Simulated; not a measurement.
Cell and atoms:

```cif
data_structure
_symmetry_space_group_name_H-M 'P 1'
_symmetry_Int_Tables_number 1
_cell_length_a 3.9970
_cell_length_b 3.9970
_cell_length_c 24.4263
_cell_angle_alpha 90.000
_cell_angle_beta 90.000
_cell_angle_gamma 120.000
_cell_volume 337.95
loop_
_atom_site_label
_atom_site_type_symbol
_atom_site_fract_x
_atom_site_fract_y
_atom_site_fract_z
_atom_site_occupancy
Ge1 Ge 0.33333 0.66667 0.34837 1
Ge2 Ge 0.66667 0.33333 0.38235 1
Ge3 Ge 0.66667 0.33333 0.48339 1
Ge4 Ge 0.33333 0.66667 0.51702 1
Ge5 Ge 0.33333 0.66667 0.61994 1
Ge6 Ge 0.66667 0.33333 0.65163 1
```

Q: Before looking at a picture, describe the arrangement of atoms.

A: The element is germanium. The cell holds six atoms. The contacts within bonding distance build Ge layers parallel to (001).

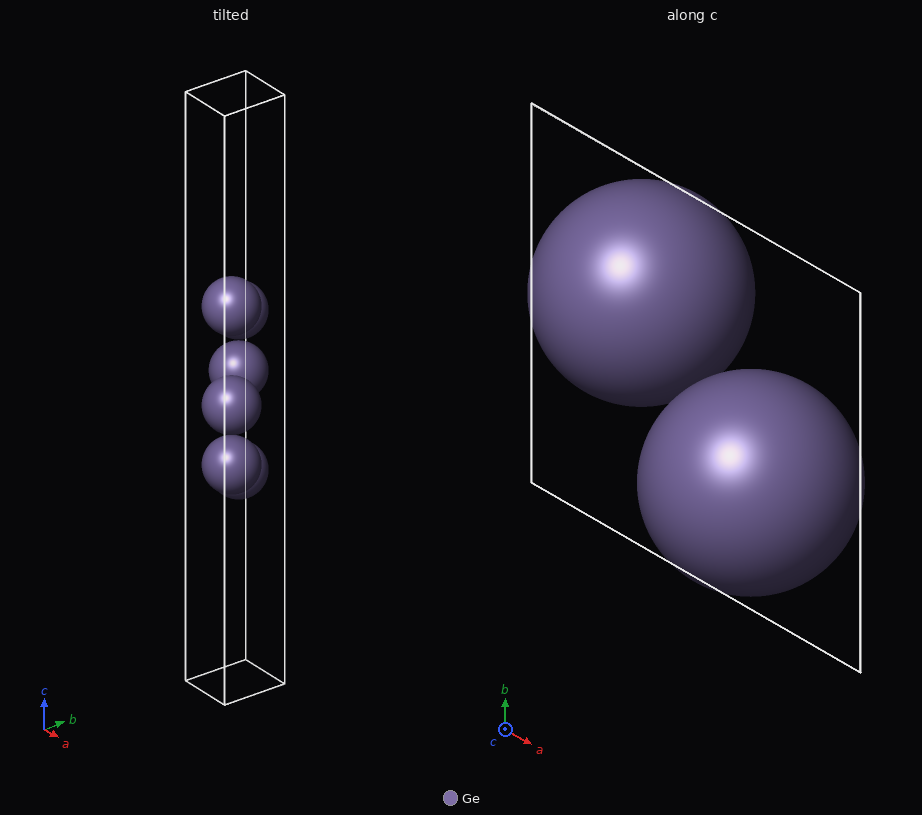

A space-filling rendering, viewed slightly off an axis and along the c axis. One simulation cell is framed, with atoms on its boundary repeated. Colours: germanium purple.

Its origin is a structure based on an entry of the Materials Project, from which, or from its relaxed cell, a slab was cut. The atoms were relaxed in a fixed cell with DFT PBEsol, scalar-relativistic, plane waves, PAW, but for three held in place.

A run of the PBEsol relaxation behind this (6 atoms in its input) took 69 s (wall time) on 2 threads of Intel Xeon at 2.7 GHz, with a peak memory of 0.66 GiB. Launch command: `dft run input.yaml --threads 2 --pin off --max-ram 5120MiB --backend cpu --events-out ev --progress --plain --runs-dir out`. The host was shared, and the program was a development build.
